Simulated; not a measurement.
FeBiO3: field-gradient calculation (part 2 of 2)

The same run, continued: FeBiO3 (R3c, 10 atoms in the cell); DFT, PBE, plane waves, PAW, spin-polarised; cutoff 500 eV, 8×8×8 k-mesh, Fermi–Dirac smearing of 0.05 eV, collinear spins. The structure derives from an entry of the Crystallography Open Database.

Geometry of the input (Å; fractional positions):
```
2.7899  1.6107  4.6240
-2.7899  1.6107  4.6240
0.0000  -3.2215  4.6240
Fe 0.7792  0.7792  0.7792
Fe 0.2792  0.2792  0.2792
Bi 0.0000  0.0000  0.0000
Bi 0.5000  0.5000  0.5000
O  0.0657  0.4769  0.6023
O  0.4769  0.6023  0.0657
O  0.6023  0.0657  0.4769
O  0.1023  0.9769  0.5657
O  0.5657  0.1023  0.9769
O  0.9769  0.5657  0.1023
```

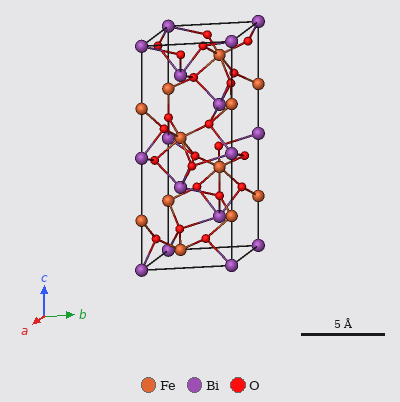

The input geometry (ball-and-stick view of the cell 3 times as large as that of the calculation, set on its symmetry axes, seen slightly off an axis).

## Log, continued
```
--- Forces (eV/Å), atoms counted from 1 ---
  atom   1  Fe     0.00000000     0.00000000     0.43637604
  atom   2  Fe     0.00000000     0.00000000     0.43637604
  atom   3  Bi    -0.00000000     0.00000000     0.36485738
  atom   4  Bi     0.00000000     0.00000000     0.36485738
  atom   5  O     -0.10123947    -0.13250753    -0.26707615
  atom   6  O     -0.06413516     0.15392972    -0.26707615
  atom   7  O      0.16537462    -0.02142218    -0.26707615
  atom   8  O      0.06413516     0.15392972    -0.26707615
  atom   9  O     -0.16537462    -0.02142218    -0.26707615
  atom  10  O      0.10123947    -0.13250753    -0.26707615
  max |Σ_I F_I| component: 9.93e-6 eV/Å
--- Stress (GPa, compression-positive) ---
        3.294171       0.000000       0.000000
        0.000000       3.294171       0.000000
        0.000000       0.000000       4.086313
  P = ⅓ Tr σ = 3.5582 GPa (35.582 kbar)
--- PAW observables at the nuclei: V_zz in 10²¹ V/m², potentials from the cell's mean, atoms counted from 1 ---
  atom   1  Fe V_zz =    +1.652650   η = 0.0000   by run symmetry: allowed   C_q = +6.3937 MHz
            electrostatic potential = -3207.101199 V   contact ρ = 100566.973094 e/Å³   contact ρ_s (e/Å³): all electrons -2.437779, valence +6.106799
  atom   2  Fe V_zz =    +1.652650   η = 0.0000   by run symmetry: allowed   C_q = +6.3937 MHz
            electrostatic potential = -3207.101199 V   contact ρ = 100566.973094 e/Å³   contact ρ_s (e/Å³): all electrons -2.437779, valence +6.106799
  atom   3  Bi V_zz =   -27.532407   η = 0.0000   by run symmetry: allowed   C_q = +343.5170 MHz
            electrostatic potential = -17831.085382 V   contact ρ = 17906778.710525 e/Å³   contact ρ_s (e/Å³): all electrons +5.399955, valence +5.397014
  atom   4  Bi V_zz =   -27.532407   η = 0.0000   by run symmetry: allowed   C_q = +343.5170 MHz
            electrostatic potential = -17831.085382 V   contact ρ = 17906778.710525 e/Å³   contact ρ_s (e/Å³): all electrons +5.399955, valence +5.397014
  atom   5  O  V_zz =    -3.950930   η = 0.5335   by run symmetry: allowed   C_q = +2.4437 MHz
            electrostatic potential = -628.006190 V   contact ρ = 2159.106617 e/Å³   contact ρ_s (e/Å³): all electrons +1.274968, valence +1.491533
  atom   6  O  V_zz =    -3.950930   η = 0.5335   by run symmetry: allowed   C_q = +2.4437 MHz
            electrostatic potential = -628.006190 V   contact ρ = 2159.106617 e/Å³   contact ρ_s (e/Å³): all electrons +1.274968, valence +1.491533
  atom   7  O  V_zz =    -3.950930   η = 0.5335   by run symmetry: allowed   C_q = +2.4437 MHz
            electrostatic potential = -628.006190 V   contact ρ = 2159.106617 e/Å³   contact ρ_s (e/Å³): all electrons +1.274968, valence +1.491533
  atom   8  O  V_zz =    -3.950930   η = 0.5335   by run symmetry: allowed   C_q = +2.4437 MHz
            electrostatic potential = -628.006190 V   contact ρ = 2159.106617 e/Å³   contact ρ_s (e/Å³): all electrons +1.274968, valence +1.491533
  atom   9  O  V_zz =    -3.950930   η = 0.5335   by run symmetry: allowed   C_q = +2.4437 MHz
            electrostatic potential = -628.006190 V   contact ρ = 2159.106617 e/Å³   contact ρ_s (e/Å³): all electrons +1.274968, valence +1.491533
  atom  10  O  V_zz =    -3.950930   η = 0.5335   by run symmetry: allowed   C_q = +2.4437 MHz
            electrostatic potential = -628.006190 V   contact ρ = 2159.106617 e/Å³   contact ρ_s (e/Å³): all electrons +1.274968, valence +1.491533
--- Band table (eV; the first three rows and the last of 130) ---
  k-point 0 ↑: bands = ["-78.2433", "-78.2433", "-44.2717", "-44.2706", "-44.2421", "-44.2421", "-44.2410", "-44.2410", "-11.3608", "-11.3608", "-11.2633", "-11.2633", "-11.2427", "-11.2175", "-11.2175", "-11.1757", "-11.1646", "-11.1646", "-8.0075", "-6.3702", "-6.1594", "-6.1594", "-5.8973", "-5.8973", "1.0235", "2.5228", "4.7415", "4.9015", "4.9015", "5.7842", "5.7842", "5.9377", "6.2380", "6.2380", "6.2390", "7.9227", "7.9991", "7.9991", "8.0816", "8.0816", "9.0301", "9.2661", "9.2661", "9.5400", "9.5400", "9.6422", "9.8430", "9.8430", "10.0359", "10.2464", "10.2464", "10.3117", "12.7875", "12.7875", "16.0708", "16.0708", "16.8730", "17.0362", "17.0362", "17.3566", "18.4256", "20.0321", "20.5888", "20.5888", "21.7957"]
  k-point 1 ↑: bands = ["-78.2433", "-78.2433", "-44.2717", "-44.2706", "-44.2421", "-44.2421", "-44.2410", "-44.2410", "-11.3559", "-11.3555", "-11.2627", "-11.2626", "-11.2417", "-11.2195", "-11.2177", "-11.1772", "-11.1684", "-11.1678", "-7.9519", "-6.4371", "-6.1601", "-6.1459", "-5.9244", "-5.9070", "1.0261", "2.3819", "4.7988", "4.9928", "4.9949", "5.8060", "5.8234", "5.8910", "6.1304", "6.3627", "6.5619", "7.7337", "7.9209", "8.0660", "8.1352", "8.2343", "8.9955", "9.1104", "9.1836", "9.3190", "9.4778", "9.5459", "9.6246", "9.8274", "10.1529", "10.3805", "10.4886", "10.5228", "12.6826", "12.6858", "15.8174", "15.9437", "16.7050", "16.9159", "17.0057", "17.3222", "18.6722", "20.1368", "20.7209", "20.8521", "21.9381"]
  k-point 2 ↑: bands = ["-78.2433", "-78.2433", "-44.2715", "-44.2707", "-44.2419", "-44.2419", "-44.2412", "-44.2411", "-11.3420", "-11.3408", "-11.2643", "-11.2639", "-11.2376", "-11.2231", "-11.2164", "-11.1817", "-11.1782", "-11.1760", "-7.7903", "-6.6251", "-6.1585", "-6.1173", "-5.9860", "-5.9346", "1.0596", "2.0542", "4.9530", "5.2076", "5.2592", "5.7642", "5.8991", "6.0430", "6.1034", "6.5166", "7.0950", "7.5091", "7.7412", "7.9572", "8.2152", "8.5148", "8.7334", "8.8667", "8.9987", "9.1604", "9.2930", "9.4004", "9.5494", "9.8003", "10.3575", "10.4626", "10.8322", "10.9295", "12.4040", "12.4200", "15.2923", "15.5714", "16.3724", "16.5994", "16.9293", "17.1977", "19.2764", "20.5399", "21.0905", "21.3821", "22.2186"]
  k-point 64 ↓: bands = ["-74.1002", "-74.1002", "-40.2133", "-40.2133", "-40.2074", "-40.2074", "-40.2074", "-40.2074", "-11.2793", "-11.2793", "-11.2793", "-11.2793", "-11.1970", "-11.1970", "-11.1943", "-11.1943", "-11.1943", "-11.1943", "-6.9955", "-6.9955", "-5.7693", "-5.7693", "-5.7693", "-5.7693", "1.4843", "1.4843", "6.2723", "6.2723", "6.4482", "6.4482", "6.4482", "6.4482", "7.7709", "7.7709", "7.7709", "7.7709", "8.5415", "8.5415", "9.1601", "9.1601", "9.1601", "9.1601", "10.3292", "10.3292", "12.4680", "12.4680", "12.4680", "12.4680", "12.4933", "12.4933", "14.2212", "14.2212", "14.2212", "14.2212", "14.8785", "14.8785", "16.4760", "16.4760", "16.4760", "16.4760", "21.9829", "21.9829", "23.1124", "23.1124", "23.1124"]
--- Löwdin populations: 10 sites ---
  site symbol       q [e]    m [muB]
     0     Fe     14.6531     3.4598
     1     Fe     14.6531     3.4598
     2     Bi     13.6032     0.0431
     3     Bi     13.6032     0.0431
     4      O      6.8367     0.2152
     5      O      6.8367     0.2152
     6      O      6.8367     0.2152
     7      O      6.8367     0.2152
     8      O      6.8367     0.2152
     9      O      6.8367     0.2152
  spilling = 0.004769 (of n_electrons = 98.000000)
```

## File populations.tsv
```
# site	symbol	l	j	q_up	q_dn
# orbitals = lowdin
# n_electrons = 98.000000
# spilling = 0.004769
0	Fe	0_3S	-	0.995081	0.995405
0	Fe	0_4S	-	0.246883	0.225258
0	Fe	1_3P	-	2.998640	2.998058
0	Fe	2_3D	-	4.815813	1.377930
1	Fe	0_3S	-	0.995081	0.995405
1	Fe	0_4S	-	0.246883	0.225258
1	Fe	1_3P	-	2.998640	2.998058
1	Fe	2_3D	-	4.815813	1.377930
2	Bi	0_6S	-	0.957840	0.951203
2	Bi	1_6P	-	0.866646	0.830475
2	Bi	2_5D	-	4.998666	4.998353
3	Bi	0_6S	-	0.957840	0.951203
3	Bi	1_6P	-	0.866646	0.830475
3	Bi	2_5D	-	4.998666	4.998353
4	O	0_2S	-	0.934190	0.909562
4	O	1_2P	-	2.591732	2.401200
5	O	0_2S	-	0.934190	0.909562
5	O	1_2P	-	2.591732	2.401200
6	O	0_2S	-	0.934190	0.909562
6	O	1_2P	-	2.591732	2.401200
7	O	0_2S	-	0.934190	0.909562
7	O	1_2P	-	2.591732	2.401200
8	O	0_2S	-	0.934190	0.909562
8	O	1_2P	-	2.591732	2.401200
9	O	0_2S	-	0.934190	0.909562
9	O	1_2P	-	2.591732	2.401200
```

## File rho_z.tsv
```
# z_ang	rho[e/angstrom^3]	rho_spin[e/angstrom^3]
# format = dft-planar-average/11
# lattice	2.789862324	1.610727764	4.624030000
# lattice	-2.789862324	1.610727764	4.624030000
# lattice	0.000000000	-3.221455528	4.624030000
# sites	10
# site	26	0.000000000	0.000000000	10.809132528
# site	26	0.000000000	0.000000000	3.873087528
# site	83	0.000000000	0.000000000	0.000000000
# site	83	0.000000000	0.000000000	6.936045000
# site	8	-1.147191388	-1.066301780	5.294051947
# site	8	-0.349848735	1.526647775	5.294051947
# site	8	1.497040123	-0.460345995	5.294051947
# site	8	-2.440013589	-0.084079989	7.606066947
# site	8	1.292822201	-2.071073759	7.606066947
# site	8	1.147191388	2.155153748	7.606066947
0.000000	9.885913e-1	1.962283e-2
0.125234	1.028333e0	2.116390e-2
0.250469	1.030273e0	2.250788e-2
0.375703	9.923853e-1	2.322681e-2
0.500938	9.197978e-1	2.374646e-2
0.626172	8.247164e-1	2.561241e-2
0.751407	7.259723e-1	3.102893e-2
0.876641	6.461866e-1	4.181607e-2
1.001876	6.080193e-1	5.948509e-2
1.127110	6.250741e-1	8.525908e-2
1.252345	6.898398e-1	1.176757e-1
1.377579	7.724898e-1	1.500034e-1
1.502813	8.314536e-1	1.713585e-1
1.628048	8.332991e-1	1.726128e-1
1.753282	7.763664e-1	1.531015e-1
1.878517	6.933393e-1	1.210816e-1
2.003751	6.270302e-1	8.749548e-2
2.128986	6.056484e-1	5.978641e-2
2.254220	6.339722e-1	4.016159e-2
2.379455	6.998852e-1	2.775574e-2
2.504689	7.864506e-1	2.117270e-2
2.629924	8.772217e-1	1.885407e-2
2.755158	9.569794e-1	1.903596e-2
2.880392	1.012781e0	2.036968e-2
3.005627	1.034328e0	2.190265e-2
3.130861	1.016148e0	2.294328e-2
3.256096	9.598386e-1	2.344162e-2
3.381330	8.740214e-1	2.437521e-2
3.506565	7.744396e-1	2.774695e-2
3.631799	6.822312e-1	3.565913e-2
3.757034	6.206748e-1	4.969088e-2
3.882268	6.095291e-1	7.134678e-2
4.007503	6.529182e-1	1.009226e-1
4.132737	7.314318e-1	1.344824e-1
4.257971	8.075190e-1	1.627573e-1
4.383206	8.405626e-1	1.747873e-1
4.508440	8.107368e-1	1.650914e-1
4.633675	7.353211e-1	1.379443e-1
4.758909	6.558013e-1	1.038924e-1
4.884144	6.098891e-1	7.265828e-2
5.009378	6.141121e-1	4.898429e-2
5.134613	6.632837e-1	3.314543e-2
5.259847	7.416331e-1	2.382408e-2
5.385082	8.323051e-1	1.959332e-2
5.510316	9.193441e-1	1.873083e-2
```

## File v_z.tsv
```
# z_ang	v_es[eV]	v_tot_up[eV]	v_tot_dn[eV]
# format = dft-planar-average/11
# xc	pbe
# density_cutoff_ev	2000
# datasets	Fe=:simpson_from_first_knot:soft	Bi=:simpson_from_first_knot:soft	O=:simpson_from_first_knot:soft
# lattice	2.789862324	1.610727764	4.624030000
# lattice	-2.789862324	1.610727764	4.624030000
# lattice	0.000000000	-3.221455528	4.624030000
# sites	10
# site	26	0.000000000	0.000000000	10.809132528
# site	26	0.000000000	0.000000000	3.873087528
# site	83	0.000000000	0.000000000	0.000000000
# site	83	0.000000000	0.000000000	6.936045000
# site	8	-1.147191388	-1.066301780	5.294051947
# site	8	-0.349848735	1.526647775	5.294051947
# site	8	1.497040123	-0.460345995	5.294051947
# site	8	-2.440013589	-0.084079989	7.606066947
# site	8	1.292822201	-2.071073759	7.606066947
# site	8	1.147191388	2.155153748	7.606066947
0.000000	1.246065e0	-1.125242e1	-1.115747e1
0.125234	9.513457e-1	-1.170046e1	-1.162042e1
0.250469	1.063492e0	-1.162178e1	-1.153752e1
0.375703	1.582404e0	-1.101959e1	-1.091419e1
0.500938	2.468957e0	-9.947061e0	-9.810997e0
0.626172	3.597669e0	-8.546903e0	-8.371642e0
0.751407	4.748134e0	-7.060174e0	-6.843917e0
0.876641	5.750375e0	-5.673208e0	-5.423547e0
1.001876	6.636701e0	-4.372976e0	-4.098314e0
1.127110	7.394782e0	-3.208446e0	-2.916648e0
1.252345	7.943705e0	-2.298734e0	-1.997896e0
1.377579	8.215446e0	-1.746151e0	-1.440593e0
1.502813	8.228817e0	-1.568752e0	-1.259215e0
1.628048	8.055833e0	-1.710151e0	-1.398872e0
1.753282	7.789610e0	-2.067675e0	-1.761764e0
1.878517	7.300183e0	-2.756870e0	-2.465722e0
2.003751	6.541942e0	-3.795747e0	-3.525888e0
2.128986	5.680393e0	-4.982328e0	-4.734497e0
2.254220	4.851512e0	-6.160410e0	-5.932027e0
2.379455	4.019395e0	-7.356334e0	-7.151388e0
2.504689	3.154999e0	-8.585748e0	-8.414684e0
2.629924	2.284029e0	-9.802511e0	-9.667158e0
2.755158	1.527851e0	-1.085373e1	-1.074707e1
2.880392	1.049932e0	-1.153959e1	-1.145399e1
3.005627	9.559372e-1	-1.172782e1	-1.164831e1
3.130861	1.272815e0	-1.138462e1	-1.129128e1
3.256096	1.985617e0	-1.053525e1	-1.041559e1
3.381330	3.014355e0	-9.275352e0	-9.120592e0
3.506565	4.186309e0	-7.797035e0	-7.600756e0
3.631799	5.267832e0	-6.353320e0	-6.119186e0
3.757034	6.206092e0	-5.012243e0	-4.749149e0
3.882268	7.035912e0	-3.766992e0	-3.482696e0
4.007503	7.701686e0	-2.713399e0	-2.416219e0
4.132737	8.114152e0	-1.975464e0	-1.672041e0
4.257971	8.252280e0	-1.610902e0	-1.303301e0
4.383206	8.156609e0	-1.608936e0	-1.297959e0
4.508440	7.937907e0	-1.859191e0	-1.549438e0
4.633675	7.582888e0	-2.361956e0	-2.062328e0
4.758909	6.946449e0	-3.243246e0	-2.962255e0
4.884144	6.111979e0	-4.384439e0	-4.125877e0
5.009378	5.261030e0	-5.573863e0	-5.335916e0
5.134613	4.440067e0	-6.752636e0	-6.534786e0
5.259847	3.590308e0	-7.968837e0	-7.779743e0
5.385082	2.716017e0	-9.201732e0	-9.049136e0
5.510316	1.880155e0	-1.036258e1	-1.024250e1
```

## Key numbers

| quantity | value |
| --- | --- |
| outcome | converged |
| space group (tolerance 0.01 Å) | R3c (161) |
| electrons treated | 98 |
| free energy | −37155.2598 eV |
| Fermi energy | 12.216 eV |
| net moment of the cell | 8.33 μB |
| integrated absolute moment | 8.35 μB |
| pressure | 3.56 GPa |
| field gradient V_zz (10²¹ V/m²) | Fe 1.65, Fe 1.65, Bi −27.53, Bi −27.53, O −3.95, O −3.95, O −3.95, O −3.95 (the first 8 of 10 sites) |
| largest force (length of the vector), held atoms and coordinates included | 0.436 eV/Å |
| hardware | 4 threads of Intel Xeon (Sapphire Rapids), 64 GiB of memory available, shared host |
| wall time | 46 s (CPU time 2.9 min) |
| peak memory | 1.3 GiB |

Settings noted for this run: basis.ecutwfc = "500 eV", basis.ecutrho_ratio = 4. The electronic state found may not be the lowest one. Warnings of the run: the field gradients leave out spin–orbit coupling; another magnetic order may lie lower. Spin–orbit coupling is left out, which matters for Bi.
